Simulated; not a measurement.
WN₂ (space group R-3m, No. 166): the end point of a relaxation with DFT, PBE-D4, plane waves, PAW.

```cif
data_structure
_symmetry_space_group_name_H-M 'R-3m:H'
_symmetry_Int_Tables_number 166
_cell_length_a 3.0065
_cell_length_b 3.0065
_cell_length_c 14.1579
_cell_angle_alpha 90.000
_cell_angle_beta 90.000
_cell_angle_gamma 120.000
_cell_volume 110.83
loop_
_atom_site_label
_atom_site_type_symbol
_atom_site_symmetry_multiplicity
_atom_site_Wyckoff_symbol
_atom_site_fract_x
_atom_site_fract_y
_atom_site_fract_z
_atom_site_occupancy
W1 W 3 a 0.00000 0.00000 0.00000 1
N1 N 6 c 0.00000 0.00000 0.25999 1
```

Describe how the polyhedra about W are linked (bonds: N–W below 2.3 Å).

W: WN6 octahedron, sharing edges with six neighbours.

They form layers of edge-sharing octahedra parallel to (001).

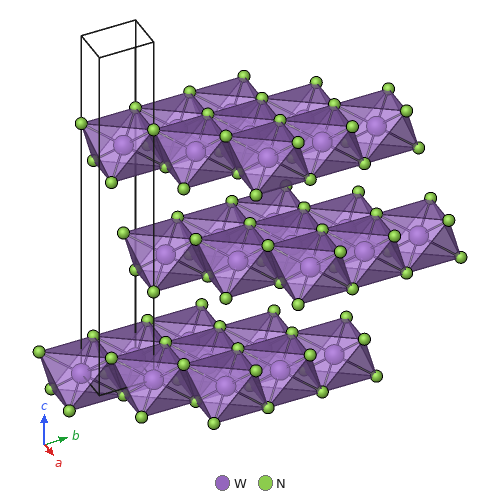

Polyhedra are drawn about W (bonds: N–W below 2.3 Å); other atoms are plain spheres.

The PBE-D4 relaxation behind this (3 atoms in its input) took 13 s (wall time) on 2 threads of Intel Xeon Platinum 8488C (Sapphire Rapids). The host was shared, so the time is rough. The program was a development build.
